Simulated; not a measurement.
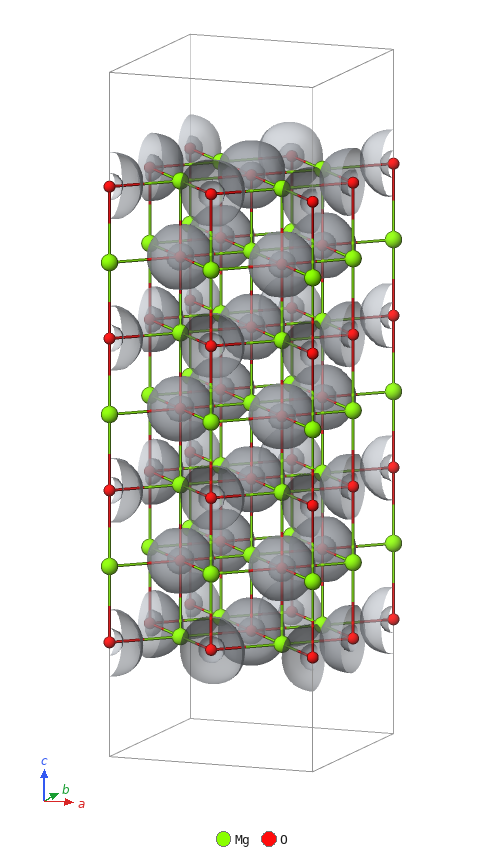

*MgO (slab). Isosurface of the electron localisation function at 0.7 (grey), seen slightly off an axis. Core shells and regions of very low density are left out. Sticks mark near contacts.*

Not relaxed (largest force 0.4 eV/Å).

Method: DFT PBE, scalar-relativistic, plane waves, PAW.

The calculation's input:

```
crystal:
  lattice:
    - [3.0078233141, 0.0, 0.0]
    - [0.0, 3.0078233141, 0.0]
    - [0.0, 0.0, 27.761113572]
  atoms:
    - { symbol: Mg, position: [0.5, 0.5, 0.2701620733] }
    - { symbol: O, position: [0.0, 0.0, 0.2701620733] }
    - { symbol: Mg, position: [0.0, 0.0, 0.3467747155] }
    - { symbol: O, position: [0.5, 0.5, 0.3467747155] }
    - { symbol: Mg, position: [0.5, 0.5, 0.4233873578] }
    - { symbol: O, position: [0.0, 0.0, 0.4233873578] }
    - { symbol: Mg, position: [0.0, 0.0, 0.5] }
    - { symbol: O, position: [0.5, 0.5, 0.5] }
    - { symbol: Mg, position: [0.5, 0.5, 0.5766126422] }
    - { symbol: O, position: [0.0, 0.0, 0.5766126422] }
    - { symbol: Mg, position: [0.0, 0.0, 0.6532252845] }
    - { symbol: O, position: [0.5, 0.5, 0.6532252845] }
    - { symbol: Mg, position: [0.5, 0.5, 0.7298379267] }
    - { symbol: O, position: [0.0, 0.0, 0.7298379267] }
basis:
  ecutwfc: 420
kpoints:
  mp_grid: { grid: [9, 9, 1] }
hamiltonian:
  xc: pbe
scf:
  occupations: { method: gaussian, width: 0.05 }
output:
  forces: true
  stress: true
  eigenvalues: true
  write_density: true
  write_potential: true
  elf: true
  volumetric_format: npy
efield:
  axis: 3
  dipole_correction: true
```

Launched as:

```sh
dft run input.yaml --threads 1 --pin off --max-ram 2560MiB --backend cpu --events-out ev --progress --plain --runs-dir out
```

Question: Describe the localisation domains.

Answer: The ELF exceeds this value in seven regions wrapped around O (the valence shell of each), counted in one cell of 14 atoms. Counts are for one cell; the picture repeats the cell along the surface.

Values along some short contacts:
Mg–O (2.13 Å): the ELF peaks at about 0.85 in the valence shell of O, 0.7 Å from its nucleus, and is about 0.35 at the midpoint; a closed-shell, largely ionic contact.

Cost: a run of the PBE single point behind this (14 atoms in its input) took 50 s of wall time on one thread of Arm Neoverse V1, with a peak memory of 0.51 GiB. The host was shared, so the time is rough. The program was a development build.
